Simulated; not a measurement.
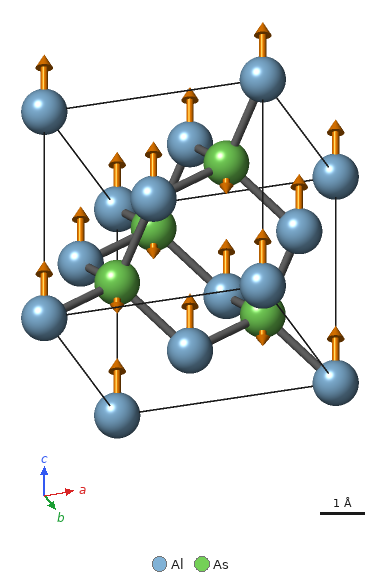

One vibrational mode of crystalline AlAs relaxed at 20 GPa at the zone centre. The orange arrows give the relative displacements of the atoms. Style: ball-and-stick. Shown: the conventional cell (4 times the calculation's cell), from a free direction. Lengths and directions refer to the drawn axes.

Level of theory: DFT PBEsol, scalar-relativistic, plane waves, PAW.

Input
```yaml
crystal:
  lattice:
    - [0.0, 2.6655877278, 2.6655877278]
    - [2.6655877278, 0.0, 2.6655877278]
    - [2.6655877278, 2.6655877278, 0.0]
  atoms:
    - { symbol: Al, position: [0.0, 0.0, 0.0] }
    - { symbol: As, position: [0.75, 0.75, 0.75] }
basis:
  ecutwfc: 420
kpoints:
  mp_grid: { grid: [10, 10, 10] }
hamiltonian:
  xc: pbesol
scf:
  occupations: { method: fixed }
output:
  eigenvalues: true
phonons:
  method: dfpt
  dielectric: true
  rigid_motions: translations
  eigenvectors: true
```

Command:
```bash
dft run input.yaml --threads 1 --pin off --max-ram 3072MiB --backend cpu --events-out ev --progress --plain --runs-dir out
```

Frequencies are those without the non-analytic (LO–TO) term.

**Give the symmetry, activity and frequency of this mode.**

This is the T₂ mode (triply degenerate; one member of the set is drawn) at 437 cm⁻¹, the only optical level, infrared- and Raman-active by symmetry. The Al sublattice moves against the As sublattice, along c; the kinetic energy is shared as Al 74 %, As 26 %. Its infrared intensity is 14 (D/Å)²/amu for the set. The value is the transverse one; the longitudinal partner lies at 470 cm⁻¹.

Time and hardware: a run of the PBEsol phonon calculation behind this needed 2.2 min of wall time on one thread of Arm Neoverse N1. The host was shared, so the time is rough. The program was a development build.
